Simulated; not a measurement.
# Geometry relaxation, with input and output: Ti

System: Ti (1 atom in the cell).
Method: DFT r2SCAN, scalar-relativistic, plane waves, PAW, no spin polarisation.

The structure derives from an entry of the Crystallography Open Database. It belongs to a series of runs on one base structure; here: film's bulk on the substrate's plane, third vector and atoms relaxed. Figures and captions count atoms from 1; the log counts them from 0 in places.

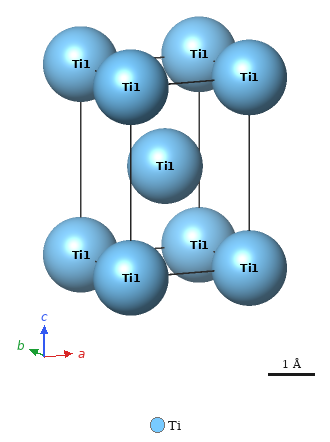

*The structure as given in the input (spheres-only view of the cell 2 times as large as that of the calculation, set on its symmetry axes, seen slightly off an axis; atoms are numbered from 1 in the order of the input).*

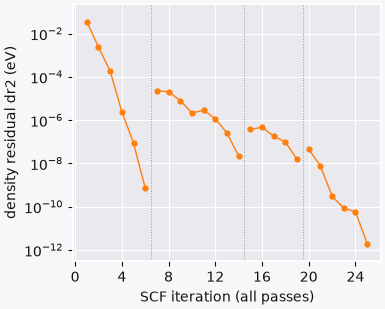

*Convergence of the self-consistent field: density residual dr2 against the SCF iteration. The dotted lines part the SCF passes of the relaxation: geometry steps, rejected trials and re-solves on a re-selected basis.*

The passes take 6, 8, 5 and 6 iterations.

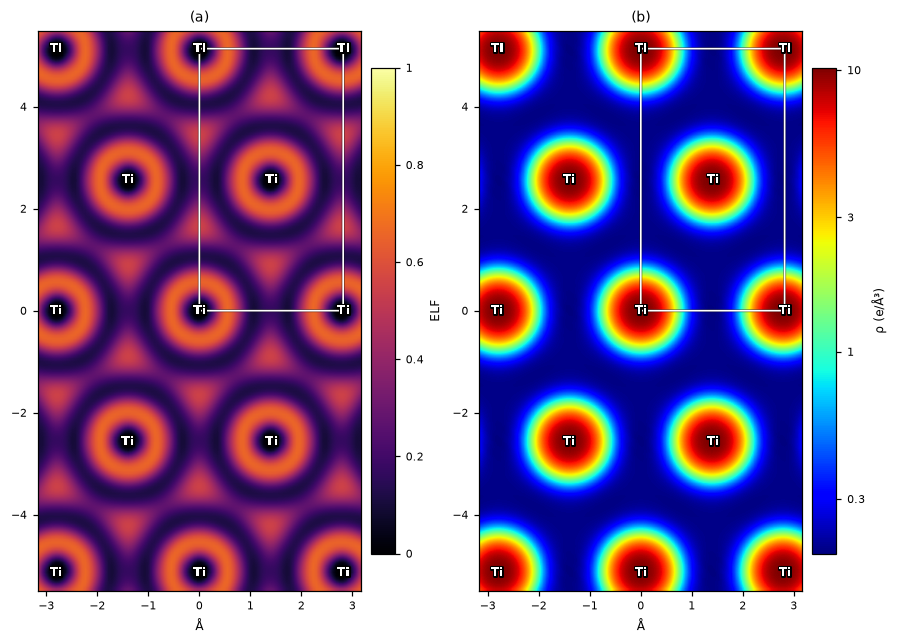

*(a) ELF; (b) valence pseudo-density on the (101) plane of the conventional cell.*

Atoms in the plane: Ti. Ti–Ti (2.82 Å): the density is about 0.19 e/Å³ at the midpoint; the ELF is about 0.15 at the midpoint; no localised pair between them. Ti–Ti (2.93 Å): the density is about 0.2 e/Å³ at the midpoint; the ELF is about 0.25 at the midpoint (no localised pair between them). Away from the nuclei the density in this plane falls to 0.19 e/Å³ at its lowest. The strong features right at Ti lie inside the PAW spheres (semicore, d or f shells) and say nothing about bonding. In a PAW calculation such maps are meaningful between the atoms, not at the nuclei.

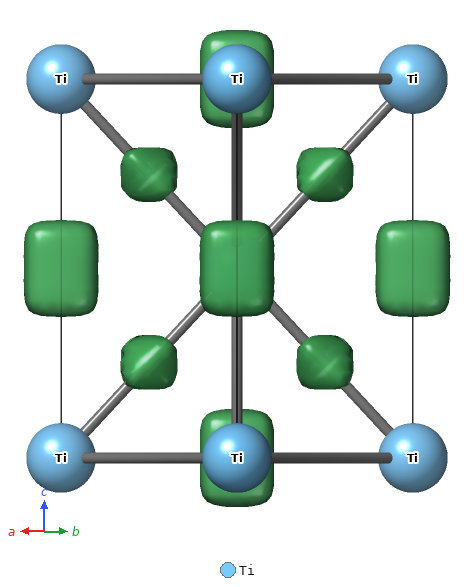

*Isosurface of the ELF at 0.6 (green), seen along [110]. Core shells and regions of very low density are left out. Sticks mark near contacts. The outline is the cell set on symmetry axes.*

Values along some short contacts: Ti–Ti (2.82 Å): the ELF is about 0.15 at the midpoint (no shared electron pair). Ti–Ti (2.93 Å): the ELF is about 0.25 at the midpoint (no localised pair between them).

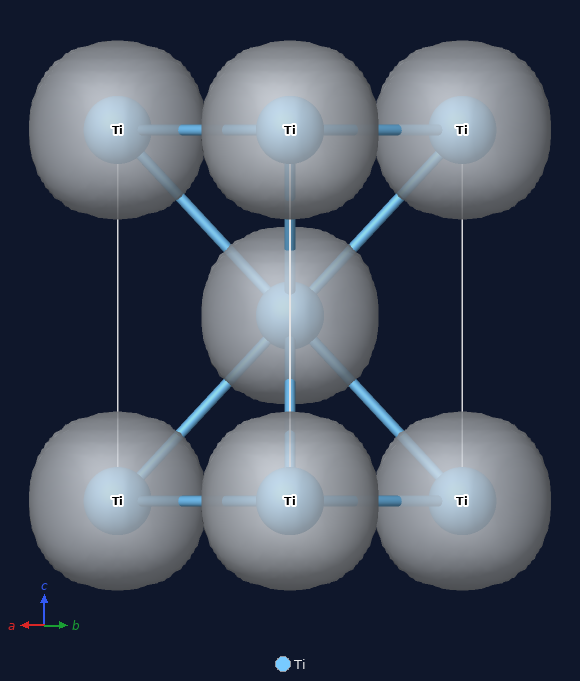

*Isosurface of the valence charge density (pseudo) at 0.3 e/Å³ (grey), seen along [110]. Sticks mark near contacts. The outline is the cell set on symmetry axes.*

At this value the density breaks into separate islands; it holds about 80 % of the electrons treated as valence (semicore included). It is pinched off along the Ti–Ti (2.82 Å) and Ti–Ti (2.93 Å) contacts. On the grid the lowest density along these lines, outside the cores, is 0.19 e/Å³ (Ti–Ti, 2.82 Å) and 0.19 e/Å³ (Ti–Ti, 2.93 Å).

The input and output of the run follow.

**Input file**
```yaml
crystal:
  lattice:
    - [2.8193091559, 0.0, 0.0]
    - [0.0, 2.8193091559, 0.0]
    - [1.4096545779, 1.4096545779, 2.131587983]
  atoms:
    - { symbol: Ti, position: [0.0, 0.0, 0.0] }
basis:
  ecutwfc: 500
kpoints:
  mp_grid: { grid: [12, 12, 16] }
hamiltonian:
  xc: r2scan
scf:
  occupations: { method: gaussian, width: 0.1 }
output:
  forces: true
  stress: true
  eigenvalues: true
  write_density: true
  write_potential: true
  elf: true
  volumetric_format: npy
relax:
  adjacent_minimum: "off"
  f_tol: 0.01
  max_steps: 50
  cell: { fix: [a, b, gamma], stress_tol: 0.1 }
```

Launch command:
```bash
dft run input.yaml --threads 2 --pin off --max-ram 6144MiB --backend cpu --events-out ev --progress --plain --runs-dir out
```

**What the program printed**
```
Warning: crystal.symmetry: narrowed to the stabiliser of the k-point mesh — unitary ops 16 → 4; excluded 12 operations that carry a point of the 12×12×16 mesh (shift [0, 0, 0]) off the mesh (the run samples exactly the mesh kpoints.mp_grid names, as under crystal.symmetry.detect: false, and its converged state has the mesh's symmetry, not the crystal's; ε∞, the Born charges and the force constants of a linear response (`dielectric:` by the response, `phonons.method: dfpt`) are averaged over those of the crystal's operations that the state keeps within a tolerance, where `mesh_tensors`, `unaveraged_element` or `gamma_mean_max_change_ev_ang2` stands beside them; a row that `dielectric.field_direction` solves alone is averaged likewise, with nothing beside; a Γ-centred mesh of equal divisions is mapped onto itself by every operation and keeps the whole group, as does a half-shifted one under kpoints.further_shifts: images)
Engine: dft, aarch64-unknown-linux-gnu
Pseudopotentials: kind: paw
Pseudopotential: Ti, paw, valence charge 12, recommended cutoff 500 eV (meta_gga), Ti.paw
Functional definition: r2SCAN
  parameter k0 = 0.174
  parameter k1 = 0.065
  parameter a1 = 4.9479
  exchange = r2scan_x(k0 = k0, k1 = k1, a1 = a1)
  correlation = r2scan_c
Crystal: 1 atoms, lattice volume = 16.943 Å³
Basis set: ecut = 500 eV, 427 PW (Γ), exchange–correlation on 96×96×96 points (64 copies of the dense FFT grid, shifted against one another)
Bands: 10, of which v1, the nominal top of the filled ones, is band 6 counted from 1 (5 counted from 0)
Symmetry: 4 space group operations
k-points: 632 of 2304
Non-local potential: Ti, projectors of the file, l = 0: 3, l = 1: 2, l = 2: 3, l = 3: 1
PAW form: soft (Blöchl's): semilocal exchange-correlation on the pseudo side does not see the compensation charge
PAW frozen core: Ti, regenerated for the run's functional (the file was generated under x = pbe(κ = 0.804, μ = 0.2195149727645171), c = pbe(β = 0.06672455060314922))
PAW one-centre angular grid: Ti, 590 points (default); XC on 160 Gauss nodes
Initial density: superposition of atomic densities (neutral atoms: chi_scale 0, normalization atom), corrected by the library's trained network
Initial wavefunctions: pseudopotential atomic-orbital guess
Functional: x = r2scan, c = r2scan; τ floored in thin density (d = 2e-4 eV/Å³)
SCF iter   1: F=—  HF=-2504.272652 eV  |F-HF|=—  |Δ(HF+E_count)|=         —  Δρ=1.53e-2  dr2=3.59e-2  dr2_τ=8.60e-3  ethr=1.77e-3  ⟨swp⟩=4.5  Hψ=34718  notcnv=0
preconditioner: auto → none  [metal: Δε(μ)=0.003 eV  Ē_g=4.625 eV  σ=0.100 eV  W_gap=0.02  n_scr=0 (ndim 8)  ℏωp=18.0 eV  f_vac=0.000  D(μ)=1.41/eV (n_scr^D=14)]
SCF iter   2: F=—  HF=-2504.294233 eV  |F-HF|=—  |Δ(HF+E_count)|=   2.16e-2  Δρ=4.73e-3  dr2=2.37e-3  dr2_τ=7.95e-4  ethr=2.99e-4  ⟨swp⟩=2.9  Hψ=17181  notcnv=0  defer=17
SCF iter   3: F=—  HF=-2504.293907 eV  |F-HF|=—  |Δ(HF+E_count)|=   3.26e-4  Δρ=1.80e-3  dr2=1.85e-4  dr2_τ=6.89e-5  ethr=1.97e-5  ⟨swp⟩=3.0  Hψ=12413  notcnv=0  defer=17
SCF iter   4: F=—  HF=-2504.294351 eV  |F-HF|=—  |Δ(HF+E_count)|=   4.44e-4  Δρ=1.74e-4  dr2=2.44e-6  dr2_τ=4.66e-7  ethr=1.54e-6  ⟨swp⟩=2.0  Hψ=10001  notcnv=0  defer=17
SCF iter   5: F=—  HF=-2504.294358 eV  |F-HF|=—  |Δ(HF+E_count)|=   7.06e-6  Δρ=3.18e-5  dr2=8.57e-8  dr2_τ=9.31e-9  ethr=2.04e-8  ⟨swp⟩=2.8  Hψ=10069  notcnv=0  defer=17
SCF iter   6: F=-2504.294358 eV  HF=-2504.294358 eV  |F-HF|=1.06e-9  |Δ(HF+E_count)|=   1.72e-7  Δρ=3.35e-6  dr2=7.30e-10  dr2_τ=1.60e-10  ethr=7.14e-10  ⟨swp⟩=5.1  Hψ=31703  notcnv=0
SCF 1 converged in 6 iterations: F = -2504.294358 eV  dr2 = 7.30e-10
  greatest PAW one-centre occupation: 1.000 electrons in one spin orbital (limit 2), on the Ti atom at site 0 (counted from 0), in its partial waves of l = 1
relax step   1: F+E_penalty+E_count = -2504.29435787 eV  Δ(F+E_penalty+E_count) = +0.000e0 eV  max|allowed force component| = 0.000e0 eV/Å  Δτ_max = 0.0000 Å  P = +2.698 GPa  Ω = 16.943 Å³  fix = [a, b, gamma]  reactions: a +3.525, b +3.525 GPa; gamma +0.023 GPa/rad  (6 SCF iters, dr2 threshold 1.00e-7 eV, accepted)
Crystal: 1 atoms, lattice volume = 17.084 Å³
Basis set: ecut = 500 eV, 443 PW (Γ), exchange–correlation on 96×96×96 points (64 copies of the dense FFT grid, shifted against one another)
Initial density: handed on by an earlier stage of this run
Initial wavefunctions: those handed on with the density
iter 1 solved again at ethr=1.59e-7 eV; its pass at ethr=3.10e-3 eV (dr2=1.90e-5 eV) is discarded
SCF iter   1: F=—  HF=-2504.293079 eV  |F-HF|=—  |Δ(HF+E_count)|=         —  Δρ=5.03e-4  dr2=2.32e-5  dr2_τ=8.84e-4  ethr=1.59e-7  ⟨swp⟩=2.3  Hψ=44051  notcnv=0
preconditioner: auto → none  [metal: Δε(μ)=0.004 eV  Ē_g=4.464 eV  σ=0.100 eV  W_gap=0.02  n_scr=0 (ndim 8)  ℏωp=18.0 eV  f_vac=0.000  D(μ)=1.52/eV (n_scr^D=14)]
SCF iter   2: F=—  HF=-2504.294647 eV  |F-HF|=—  |Δ(HF+E_count)|=   1.57e-3  Δρ=3.93e-4  dr2=2.04e-5  dr2_τ=1.35e-6  ethr=1.59e-7  ⟨swp⟩=2.3  Hψ=10434  notcnv=0
SCF iter   3: F=—  HF=-2504.294648 eV  |F-HF|=—  |Δ(HF+E_count)|=   1.57e-6  Δρ=2.51e-4  dr2=8.03e-6  dr2_τ=3.31e-7  ethr=1.59e-7  ⟨swp⟩=1.3  Hψ=6703  notcnv=0
SCF iter   4: F=—  HF=-2504.294651 eV  |F-HF|=—  |Δ(HF+E_count)|=   2.64e-6  Δρ=1.53e-4  dr2=2.15e-6  dr2_τ=2.06e-7  ethr=6.69e-8  ⟨swp⟩=1.0  Hψ=6364  notcnv=0
SCF iter   5: F=—  HF=-2504.294653 eV  |F-HF|=—  |Δ(HF+E_count)|=   2.46e-6  Δρ=1.42e-4  dr2=2.86e-6  dr2_τ=7.39e-8  ethr=1.79e-8  ⟨swp⟩=2.0  Hψ=10120  notcnv=0
SCF iter   6: F=—  HF=-2504.294653 eV  |F-HF|=—  |Δ(HF+E_count)|=   1.31e-7  Δρ=9.07e-5  dr2=1.16e-6  dr2_τ=2.25e-8  ethr=1.79e-8  ⟨swp⟩=1.0  Hψ=6320  notcnv=0
SCF iter   7: F=—  HF=-2504.294654 eV  |F-HF|=—  |Δ(HF+E_count)|=   8.78e-8  Δρ=4.27e-5  dr2=2.55e-7  dr2_τ=5.10e-9  ethr=9.67e-9  ⟨swp⟩=1.0  Hψ=6320  notcnv=0
SCF iter   8: F=-2504.294654 eV  HF=-2504.294654 eV  |F-HF|=9.88e-10  |Δ(HF+E_count)|=   3.20e-8  Δρ=1.24e-5  dr2=2.18e-8  dr2_τ=4.30e-10  ethr=8.33e-10  ⟨swp⟩=5.4  Hψ=30102  notcnv=0
SCF 2 converged in 8 iterations: F = -2504.294654 eV  dr2 = 2.18e-8
relax step   2: F+E_penalty+E_count = -2504.29465357 eV  Δ(F+E_penalty+E_count) = -2.957e-4 eV  max|allowed force component| = 0.000e0 eV/Å  Δτ_max = 0.0000 Å  P = +1.688 GPa  Ω = 17.084 Å³  energy of the carried Pulay correction = -7.663e-5 eV  fix = [a, b, gamma]  reactions: a +2.620, b +2.620 GPa; gamma +0.004 GPa/rad  (8 SCF iters, dr2 threshold 1.00e-7 eV, accepted)
Crystal: 1 atoms, lattice volume = 17.063 Å³
iter 1 solved again at ethr=2.32e-9 eV; its pass at ethr=3.10e-3 eV (dr2=2.78e-7 eV) is discarded
SCF iter   1: F=—  HF=-2504.294642 eV  |F-HF|=—  |Δ(HF+E_count)|=         —  Δρ=6.53e-5  dr2=3.71e-7  dr2_τ=1.83e-5  ethr=2.32e-9  ⟨swp⟩=2.9  Hψ=43746  notcnv=0
preconditioner: auto → none  [metal: Δε(μ)=0.004 eV  Ē_g=4.475 eV  σ=0.100 eV  W_gap=0.02  n_scr=0 (ndim 8)  ℏωp=18.0 eV  f_vac=0.000  D(μ)=1.51/eV (n_scr^D=14)]
SCF iter   2: F=—  HF=-2504.294676 eV  |F-HF|=—  |Δ(HF+E_count)|=   3.46e-5  Δρ=5.92e-5  dr2=4.64e-7  dr2_τ=2.62e-8  ethr=2.32e-9  ⟨swp⟩=2.7  Hψ=10793  notcnv=0
SCF iter   3: F=—  HF=-2504.294676 eV  |F-HF|=—  |Δ(HF+E_count)|=   7.09e-8  Δρ=3.73e-5  dr2=1.81e-7  dr2_τ=7.21e-9  ethr=2.32e-9  ⟨swp⟩=1.8  Hψ=7253  notcnv=0
SCF iter   4: F=—  HF=-2504.294676 eV  |F-HF|=—  |Δ(HF+E_count)|=   9.71e-8  Δρ=2.54e-5  dr2=9.77e-8  dr2_τ=4.28e-9  ethr=1.51e-9  ⟨swp⟩=2.0  Hψ=9669  notcnv=0
SCF iter   5: F=-2504.294676 eV  HF=-2504.294676 eV  |F-HF|=4.55e-10  |Δ(HF+E_count)|=   1.56e-8  Δρ=1.03e-5  dr2=1.53e-8  dr2_τ=2.32e-10  ethr=6.48e-10  ⟨swp⟩=6.0  Hψ=25742  notcnv=0
SCF 3 converged in 5 iterations: F = -2504.294676 eV  dr2 = 1.53e-8
relax step   3: F+E_penalty+E_count = -2504.29467637 eV  Δ(F+E_penalty+E_count) = -2.280e-5 eV  max|allowed force component| = 0.000e0 eV/Å  Δτ_max = 0.0000 Å  P = +1.831 GPa  Ω = 17.063 Å³  energy of the carried Pulay correction = -6.562e-5 eV  fix = [a, b, gamma]  reactions: a +2.751, b +2.751 GPa; gamma +0.008 GPa/rad  (5 SCF iters, dr2 threshold 7.78e-8 eV, accepted)
Initial wavefunctions: pseudopotential atomic-orbital guess (no wavefunctions were taken with the density)
iter 1 solved again at ethr=7.09e-9 eV; its pass at ethr=3.10e-3 eV (dr2=8.51e-7 eV) is discarded
SCF iter   1: F=—  HF=-2504.294742 eV  |F-HF|=—  |Δ(HF+E_count)|=         —  Δρ=7.80e-5  dr2=4.54e-8  dr2_τ=1.19e-7  ethr=7.09e-9  ⟨swp⟩=3.0  Hψ=50713  notcnv=0
preconditioner: auto → none  [metal: Δε(μ)=0.001 eV  Ē_g=4.474 eV  σ=0.100 eV  W_gap=0.01  n_scr=0 (ndim 8)  ℏωp=18.0 eV  f_vac=0.000  D(μ)=1.51/eV (n_scr^D=14)]
SCF iter   2: F=—  HF=-2504.294744 eV  |F-HF|=—  |Δ(HF+E_count)|=   1.52e-6  Δρ=3.86e-5  dr2=7.70e-9  dr2_τ=5.92e-8  ethr=3.78e-10  ⟨swp⟩=2.0  Hψ=7573  notcnv=0
SCF iter   3: F=—  HF=-2504.294744 eV  |F-HF|=—  |Δ(HF+E_count)|=   5.37e-7  Δρ=5.32e-6  dr2=3.04e-10  dr2_τ=1.12e-9  ethr=6.42e-11  ⟨swp⟩=2.1  Hψ=9904  notcnv=0
SCF iter   4: F=—  HF=-2504.294745 eV  |F-HF|=—  |Δ(HF+E_count)|=   1.02e-8  Δρ=1.09e-6  dr2=8.47e-11  dr2_τ=2.97e-11  ethr=1.00e-12  ⟨swp⟩=5.7  Hψ=23768  notcnv=0
SCF iter   5: F=—  HF=-2504.294745 eV  |F-HF|=—  |Δ(HF+E_count)|=  3.13e-10  Δρ=5.98e-7  dr2=5.87e-11  dr2_τ=2.65e-12  ethr=1.00e-12  ⟨swp⟩=5.3  Hψ=23739  notcnv=0
SCF iter   6: F=-2504.294745 eV  HF=-2504.294745 eV  |F-HF|=4.55e-13  |Δ(HF+E_count)|=  1.36e-11  Δρ=1.12e-7  dr2=1.96e-12  dr2_τ=8.43e-14  ethr=1.00e-12  ⟨swp⟩=3.4  Hψ=24302  notcnv=0
SCF 4 converged in 6 iterations: F = -2504.294745 eV  dr2 = 1.96e-12
relax step   4: F+E_penalty+E_count = -2504.29474450 eV  Δ(F+E_penalty+E_count) = -6.814e-5 eV  max|allowed force component| = 0.000e0 eV/Å  Δτ_max = 0.0000 Å  P = +1.834 GPa  Ω = 17.063 Å³  fix = [a, b, gamma]  reactions: a +2.753, b +2.753 GPa; gamma +0.008 GPa/rad  stress off target by 4.44e-3 GPa on what of the cell is left free  SCF on the basis re-selected at this cell (its energy is not comparable with the rows above)  (6 SCF iters)
basis re-selected at this cell: Δ(F+E_penalty+E_count) = -6.814e-5 eV, ΔP = +0.003 GPa vs the last step (what re-selecting the basis moved, of the pressure what is left beyond the Pulay correction that the steps carried, after the strain that the cell walked since its last selection, with what the two solves' SCF thresholds leave and, on support functions, any second-order correction that the steps lacked; it is no measure of the basis error at this ecutwfc). This SCF's stress stands 4.44e-3 GPa from its target on what of the cell is left free (relax.cell.stress_tol is 1.00e-1 GPa) and its largest allowed force component is 0.00e0 eV/Å (relax.f_tol is 1.00e-2 eV/Å): within both
SCF converged after 6 iterations
Free energy (F): -2504.294745 eV
Harris-Foulkes:  -2504.294745 eV  (|F-HF|=4.55e-13)
Internal energy: -2504.287192 eV  (E = F + TS)
E sigma→0 (E₀):  -2504.290968 eV
Entropy (-TS):   -0.007552 eV (-7.552 meV/atom)
Fermi energy:    13.515540 eV
--- Per-component energies (eV) ---
  E_band       = -166.938605
  E_kinetic    = 272.938413
  E_local      = -799.921102  (includes V_loc(G=0)·N_el)
  E_nonlocal   = 7.384940
  E_hartree    = 328.313297
  E_xc         = -92.934503
  E_vxc        = -132.884070  (∫ρ·V_xc dr)
  E_paw        = -1056.808900  (= ΣΔE_a)
  E_vpaw       = -180.245166  (= ΣTr[D̂ρ^β])
  E_aug_tail   = 0.000093  (compensation charges beyond the density's cutoff)
  E_vtau       = 9.161743  (kinetic-family band-sum trace: ∫τ·v_τ [+ j·A + Jᵃ·Aᵃ] dr)
  E_ewald      = -1163.005972
  E_core_change = -0.253457  (= ΣΔE_core)
  E_smearing   = -0.007552  (= −TS)
  E_closure    = 0.000000  (closes the sum)
  Σ components = -2504.294745   (vs F -2504.294745, Δ=0.00e0)
--- Forces (eV/Å), atoms counted from 1 ---
  atom   1  Ti     0.00000000     0.00000000    -0.00000000
  max |Σ_I F_I| component: 6.16e-33 eV/Å
--- Stress (GPa, compression-positive) ---
        2.753220      -0.007678      -0.000355
       -0.007678       2.753220      -0.000355
       -0.000355      -0.000355      -0.004435
  P = ⅓ Tr σ = 1.8340 GPa (18.340 kbar)
--- Band table (eV; the first three rows and the last of 632) ---
  k-point 0: bands = ["-45.5103", "-20.2868", "-20.2783", "-20.2782", "6.9972", "14.1473", "14.7675", "14.7678", "15.9793", "16.7024"]
  k-point 1: bands = ["-45.5044", "-20.3139", "-20.2861", "-20.2860", "7.1599", "14.0371", "14.8457", "14.8460", "15.8435", "16.7317"]
  k-point 2: bands = ["-45.4875", "-20.3904", "-20.3082", "-20.3081", "7.6322", "13.7368", "15.0767", "15.0770", "15.4717", "16.8157"]
  k-point 631: bands = ["-45.3128", "-20.9759", "-20.6230", "-20.5079", "10.8133", "11.6750", "16.9627", "17.4200", "17.4317", "17.9102"]
--- Relaxed structure (3 steps of the walk, 3 accepted, 1 SCFs on fresh bases) ---
  F+E_penalty+E_count = -2504.29474450 eV   max|allowed force component| = 0.000e0 eV/Å   (the final SCF, on the basis selected at the relaxed cell)
  cell:  # Å, volume = 17.0633 Å³
    - [2.81930912809792, -2.7802080503295836e-8, -0.00039593600175733885]
    - [-2.7802080503295836e-8, 2.81930912809792, -0.00039593600175733446]
    - [1.4093551957606638, 1.4093551957606638, 2.146329434912701]
  atoms:
    - { symbol: Ti, position: [0.0, 0.0, 0.0] }
```

**Trajectory as extended XYZ (Å, eV, eV/Å), 4 frames, from step=1 to step=4**
```
1
Lattice="2.8193 0.0000 0.0000 0.0000 2.8193 0.0000 1.4097 1.4097 2.1316" Properties=species:S:1:pos:R:3:forces:R:3 step=1 energy=-2504.29436 pressure_GPa=2.70
Ti    0.0000    0.0000    0.0000    0.0000   0.0000   0.0000
1
Lattice="2.8193 0.0000 -0.0004 0.0000 2.8193 -0.0004 1.4093 1.4093 2.1489" Properties=species:S:1:pos:R:3:forces:R:3 step=2 energy=-2504.29465 pressure_GPa=1.69
Ti    0.0000    0.0000    0.0000    0.0000   0.0000   0.0000
1
Lattice="2.8193 0.0000 -0.0004 0.0000 2.8193 -0.0004 1.4094 1.4094 2.1463" Properties=species:S:1:pos:R:3:forces:R:3 step=3 energy=-2504.29468 pressure_GPa=1.83
Ti    0.0000    0.0000    0.0000    0.0000   0.0000   0.0000
1
Lattice="2.8193 0.0000 -0.0004 0.0000 2.8193 -0.0004 1.4094 1.4094 2.1463" Properties=species:S:1:pos:R:3:forces:R:3 step=4 energy=-2504.29475 pressure_GPa=1.83
Ti    0.0000    0.0000    0.0000    0.0000   0.0000   0.0000
```

**Summary**

```json
{"quantity": "outcome", "value": "converged"}
{"quantity": "space group (tolerance 0.01 Å)", "value": "I4/mmm (139)"}
{"quantity": "electrons treated", "value": "12"}
{"quantity": "free energy", "value": "−2504.2947 eV"}
{"quantity": "Fermi energy", "value": "13.516 eV"}
{"quantity": "gap on the k-point mesh", "value": "none (metallic)"}
{"quantity": "pressure", "value": "1.83 GPa"}
{"quantity": "final volume", "value": "17.06 Å³"}
{"quantity": "largest force (length of the vector) at the end", "value": "under 0.001 eV/Å"}
{"quantity": "final cell", "value": "a = 2.819 Å, b = 2.819 Å, c = 2.929 Å, α = 61.25°, β = 61.25°, γ = 90.00°"}
{"quantity": "hardware", "value": "2 threads of an Arm (aarch64) CPU, shared host"}
{"quantity": "wall time", "value": "31 s (CPU time 61 s)"}
{"quantity": "peak memory", "value": "0.51 GiB"}
```

Warnings of the run: the k-point mesh lowers the symmetry that the run can use.
